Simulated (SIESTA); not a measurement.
**Energy of FePt along an even scaling of the cell**

System: FePt (P4/mmm, 2 atoms in the cell).
Method: Kohn-Sham DFT of a periodic cell, PBE, PseudoDojo 0.4 standard, converted to PSML, spin-polarised (SIESTA 5.4.2).

The 7 runs differ only in the geometry, by an even scaling of the cell at fixed fractional positions. The structure derives from an entry of the Crystallography Open Database.

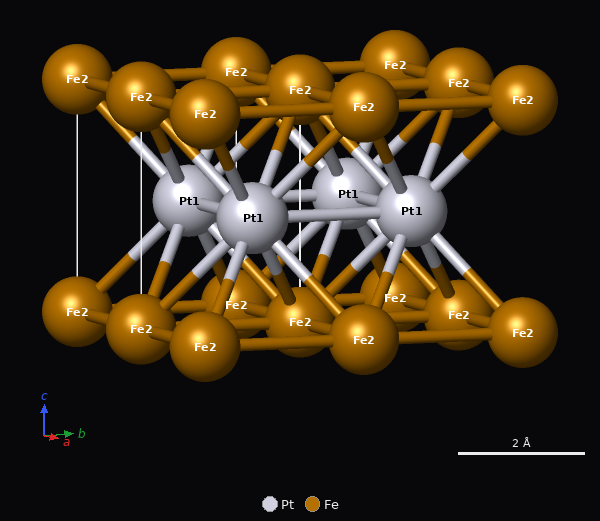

Figure 1. The structure of run 4 (ball-and-stick view of the cell of the calculation, repeated 2 × 2 × 1, seen slightly off an axis; atoms are numbered from 1 in the order of the input).

## Input of run 4
```
SystemName                      Tetraferroplatinum
SystemLabel                     FePt
NumberOfSpecies                 2
NumberOfAtoms                   2
%block ChemicalSpeciesLabel
  1  78 Pt
  2  26 Fe
%endblock ChemicalSpeciesLabel

LatticeConstant                 1.0 Ang
%block LatticeVectors
     2.7235000000     0.0000000000     0.0000000000
     0.0000000000     2.7235000000     0.0000000000
     0.0000000000     0.0000000000     3.7200000000
%endblock LatticeVectors
AtomicCoordinatesFormat         Fractional
%block AtomicCoordinatesAndAtomicSpecies
     0.5000000000     0.5000000000     0.5000000000  1  Pt
     0.0000000000     0.0000000000     0.0000000000  2  Fe
%endblock AtomicCoordinatesAndAtomicSpecies

%block kgrid.MonkhorstPack
   10   0   0  0.0
    0  10   0  0.0
    0   0   7  0.0
%endblock kgrid.MonkhorstPack
XC.Functional                   GGA
XC.Authors                      PBE
PAO.BasisSize                   DZP
PAO.EnergyShift                 0.002 Ry
Mesh.Cutoff                     800 Ry
Spin                            polarized
%block DM.InitSpin
    1   0.000
    2   3.000
%endblock DM.InitSpin
OccupationFunction              FD
ElectronicTemperature           0.05 eV
MaxSCFIterations                200
SCF.MustConverge                false
SCF.Mixer.Method                Pulay
SCF.Mixer.Weight                0.1
SCF.Mixer.History               10
SCF.DM.Tolerance                5.0e-05
SCF.H.Tolerance                 1.0e-03 eV
WriteForces                     true
Charge.Mulliken                 end
Charge.Hirshfeld                end
Charge.Voronoi                  end
SaveRho                         true
SaveElectrostaticPotential      true
```

Command:
```bash
siesta < FePt.fdf > FePt.out 2>&1
```

Run 3 has the same physical settings and fractional positions; its lattice vectors (Å) are:
```
   2.705221    0.000000    0.000000
   0.000000    2.705221    0.000000
   0.000000    0.000000    3.695033
```

## Results, with one run withheld

```csv
run,volume per atom (Å³),"free energy per atom, from the lowest run given (meV)",pressure (GPa)
1,12.969,73.39,21.74
2,13.245,41.08,15.80
3,13.521,?,?
4,13.796,5.83,5.69
5,14.072,0.00,1.03
6,14.348,1.65,−2.73
7,14.624,9.09,−5.87
```

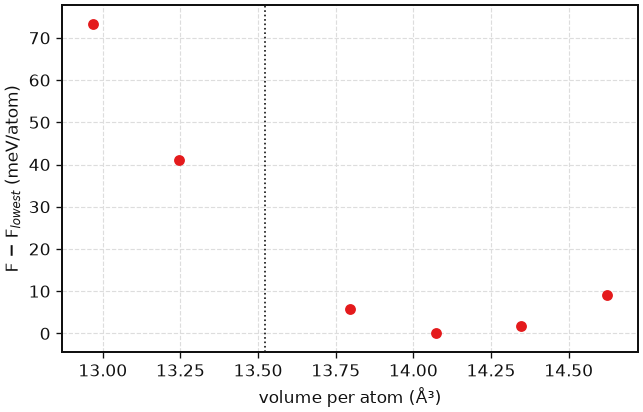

Figure 2. Free energy per atom of the runs given; the dotted line marks run 3.

What should run 3 give?

A cubic polynomial in V^(−2/3) (the Birch–Murnaghan form), fitted to the 6 runs given, misses them by at most 0.17 meV per atom. With x = V^(−2/3) − 0.17363 Å⁻², it reads F = 4.8509 + 3694 x + 6.9721e+05 x² + 2.7364e+06 x³ (meV per atom). At run 3 it gives 18.96 meV per atom, and the run itself gives 19.15. The slope of the fit gives a pressure −dF/dV of 10.20 GPa there, and the run prints 9.91 GPa. The two needn't agree exactly: the fit is approximate, and the printed stress carries an error of its own. The fit has its minimum at 14.150 Å³ per atom, where V d²F/dV² gives 199 GPa. Cell shape and fractional positions are held, so this is the stiffness under even scaling; the relaxed bulk modulus wasn't computed.

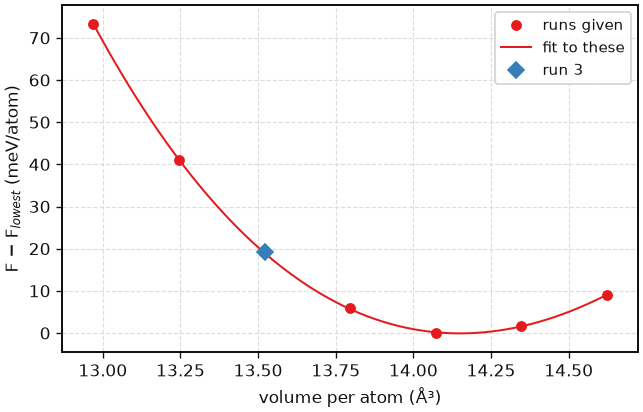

Figure 3. The fit and the withheld run.

## Some lines of the output (run 3)
```
[...]
outcell: Cell volume (Ang**3)        :     27.0411
stepf: Fermi-Dirac step function
siesta: Etot    =     -6955.844882
siesta: FreeEng =     -6955.868583
        iscf     Eharris(eV)        E_KS(eV)     FreeEng(eV)     dDmax    Ef(eV) dHmax(eV)
siesta: E_KS(eV) =            -6964.0358
siesta: E_KS - E_eggbox =     -6964.0358
siesta: Etot    =     -6964.035790
siesta: FreeEng =     -6964.046543
siesta:         Fermi =      -4.419225
siesta: Cell volume =         27.041064 Ang**3
    Orbital volume contribution        =           2.068711 eV
```

Notes: Points of doubt noted for this run: mulliken charges mean little with such far-reaching orbitals. Spin–orbit coupling is left out, which matters for Pt. With a small basis of atomic orbitals these values can differ much from converged plane-wave results.

Cost: 7 timed runs behind this (PBE single point; inputs of 2 atoms) took 96 s to 1.9 min of wall time each (median 1.7 min), on one thread of Arm Neoverse V2. The hosts were shared with other jobs.
